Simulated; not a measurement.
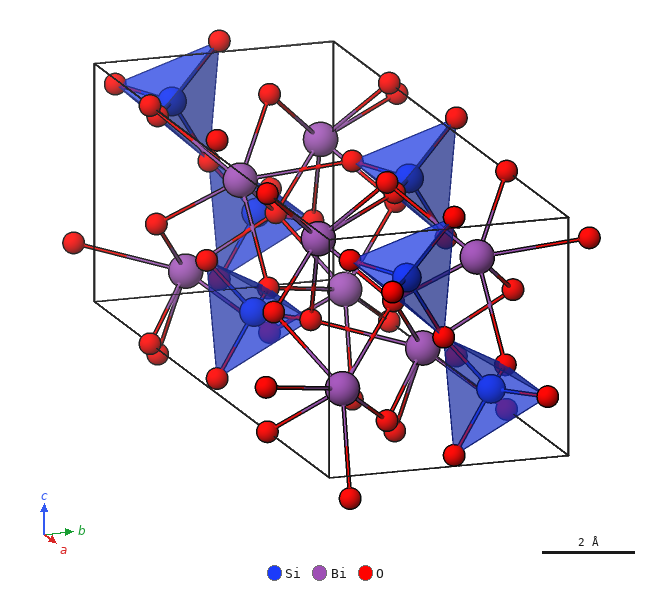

An orthographic polyhedral view of the structure, slightly off an axis. The conventional unit cell is drawn as a box. Some neighbours outside the box are added.

SiBi$_{2}$O$_{5}$, space group Cmc2_1 (No. 36), a = 15.450 Å, b = 5.569 Å, c = 5.422 Å, α = 90.00°, β = 90.00°, γ = 90.00°. The structure comes from a structure listed in the Materials Project. Earlier steps of the study may have refined or changed the cell and positions. A calculation with the program used it as input.

This one geometry was computed with an electronic-structure code (DFT, plane waves, PAW) at three levels of theory: r2SCAN, PBE and LDA.

Which level gives the highest pressure at this volume, and what does that say about its equilibrium volume?

Answer. Highest: PBE (0.0 GPa), which points to the largest equilibrium volume. Lowest, with the smallest volume: LDA (-8.2 GPa). Levels within 0.5 GPa of each other can't be told apart.

How does the band gap change with the level of theory?

Answer. LDA: a gap of 2.62 eV, direct; PBE: a gap of 2.75 eV, direct; r2SCAN: a gap of 3.19 eV, direct.

Collect the results in a table.

Answer.
| level | cutoff (eV) | k-mesh of the run's cell | gap (eV) | pressure (GPa) |
| --- | --- | --- | --- | --- |
| r2SCAN | 500 | 6×6×4 | 3.19 | -4.8 |
| PBE | 420 | 6×6×4 | 2.75 | 0.0 |
| LDA | 420 | 6×6×4 | 2.62 | -8.2 |

Gaps are taken on the k-mesh, the band path or extra points of each run.

Wall times with 16 atoms in the input: PBE single point, 3.8 min; LDA single point, 3.9 min; r2SCAN single point, 5.5 min. They ran on 4 threads of Arm Neoverse V1. Launch command: `dft run input.yaml --threads 4 --pin off --max-ram 10240MiB --backend cpu --events-out ev --progress --plain --runs-dir out`. Each time covers all that its run computed. The hosts were shared with other jobs. The program was a development build.
